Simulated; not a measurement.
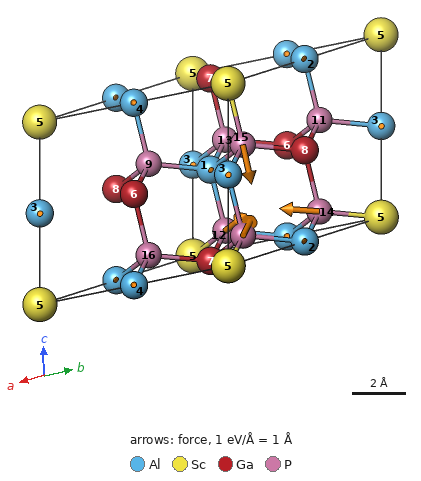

Starting geometry of a defect cell of composition ScAl4Ga3P8 with the computed forces as orange arrows. A ball-and-stick model of the cell of the calculation, seen from a free direction.

Case: Sc on a Ga site (a), charge +0, atoms relaxed at the host's cell.

Level of theory: DFT PBE, scalar-relativistic, plane waves, PAW. (plane-wave cutoff 420 eV; k-point mesh 3 × 3 × 3; occupations gaussian; smearing width 0.01 eV; no spin polarisation; atoms relaxed in a fixed cell; force threshold 0.025 eV/Å; at most 45 steps)

### What follows when this structure is relaxed?

It isn't relaxed: the largest force vector, on P atoms, is 1.57 eV/Å. The atoms end up moving mostly along the starting forces (cosine between the two patterns 0.99). The energy falls by 0.292 eV per cell of the calculation in 2 geometry steps. Largest force component: 1.3 eV/Å at the start, 0.014 eV/Å at the end. The largest moves, 0.096 Å, are those of P atoms. Largest moves by element: P 0.096 Å, Ga 0.008 Å, Al 0.002 Å. Sc stays in place. The cell doesn't change. Among the contacts that change: P–Sc 2.388 → 2.484 Å, Al–P 2.381 → 2.351 Å, Ga–P 2.388 → 2.362 Å. Among the angles between lasting bonds that change: P–Ga–P 109.3° → 104.6°, P–Al–P 109.3° → 105.0°, Sc–P–Ga 109.3° → 107.0°. Cost: 20 s on 4 threads of Arm Neoverse V1, on a shared host, peak memory 0.73 GiB.

Limits of the set-up: the periodic images lie only 7.8 Å apart, so the values are limited by the cell's size.
